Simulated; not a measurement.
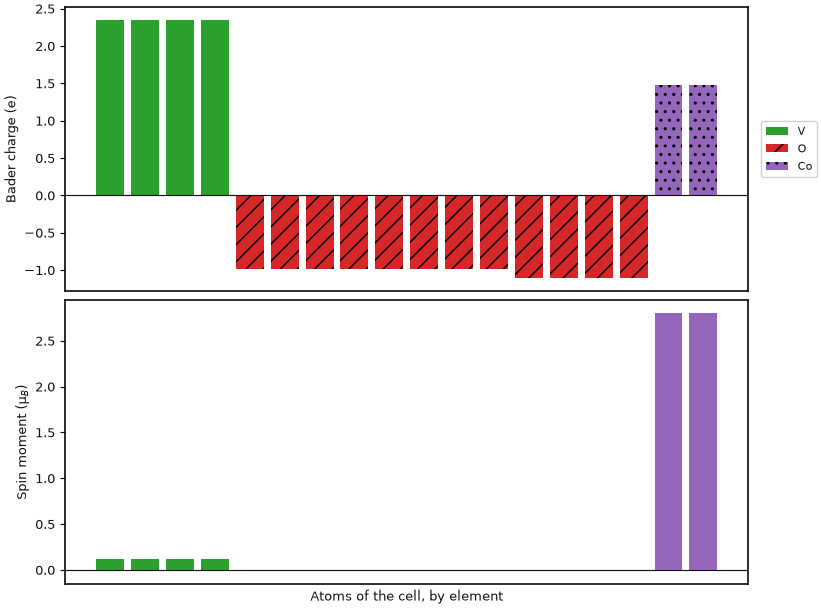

Bader charges of the atoms (positive: electrons lost), with their spin moments below.

The input:

```
crystal:
  lattice:
    - [7.14129863, 1.77374074, -6.23219078]
    - [4.68008673, -1.77374074, 0.0]
    - [2.21887483, 1.77374074, 6.23219078]
  atoms:
    - { symbol: Co, position: [0.0, 0.0, 0.0] }
    - { symbol: Co, position: [0.5, 0.0, 0.5] }
    - { symbol: V, position: [0.2351, 0.7978, 0.5797] }
    - { symbol: V, position: [0.7351, 0.7978, 0.0797] }
    - { symbol: V, position: [0.2734, 0.1852, 0.9288] }
    - { symbol: V, position: [0.7734, 0.1852, 0.4288] }
    - { symbol: O, position: [0.2815, 0.635, 0.3915] }
    - { symbol: O, position: [0.7815, 0.635, 0.8915] }
    - { symbol: O, position: [0.2375, 0.327, 0.1275] }
    - { symbol: O, position: [0.7375, 0.327, 0.6275] }
    - { symbol: O, position: [0.3505, 0.952, 0.6275] }
    - { symbol: O, position: [0.8505, 0.952, 0.1275] }
    - { symbol: O, position: [0.1625, 0.022, 0.8855] }
    - { symbol: O, position: [0.6625, 0.022, 0.3855] }
    - { symbol: O, position: [0.072, 0.676, 0.636] }
    - { symbol: O, position: [0.572, 0.676, 0.136] }
    - { symbol: O, position: [0.444, 0.292, 0.88] }
    - { symbol: O, position: [0.944, 0.292, 0.38] }
kpoints:
  mp_grid: { grid: [3, 6, 3], shift: [0.0, 0.5, 0.5] }
magnetization:
  spin_polarized: true
scf:
  occupations: { method: fermi_dirac }
  lower_state_search: "off"
  max_iter: 200
hamiltonian:
  pseudopotentials: { kind: paw }
  xc: pbe
  hubbard:
    projectors: all-electron-ortho-atomic
    sites:
      - { species: Co, l: d, u: 7.64, j: 0.84 }
      - { species: V, l: d, u: 6.78, j: 0.71 }
basis:
  ecutwfc: 420
  fft_grid_basis: typed
output:
  forces: true
  stress: true
  eigenvalues: true
  bader: true
  populations: true
  elf: true
  write_potential: true
  volumetric_format: npy
  dos:
    e_range: [-12, 8]
    de: 0.05
    projected: { site_lists: { Co: [Co], O: [O], V: [V] } }
checkpoint:
  read: saved_state
```

**Which way does charge flow, and how much?**

The Bader charges are V +2.35 e, Co +1.48 e and O from −1.11 to −0.99 e. Summed over the cell, V gives up most (9.4 e) and O takes most (12.3 e).

**Which atoms carry the moments, and how are they ordered?**

The largest moments sit on Co, up to 2.8 μB, all parallel; the cell's net moment is 6.0 μB.

The atoms aren't at rest in this cell (largest force 0.8 eV/Å), so the relaxed material can differ.

Timing: the run behind this (18 atoms in its input) needed 3.3 min of wall time on 4 threads (processor not recorded). The program was a development build.
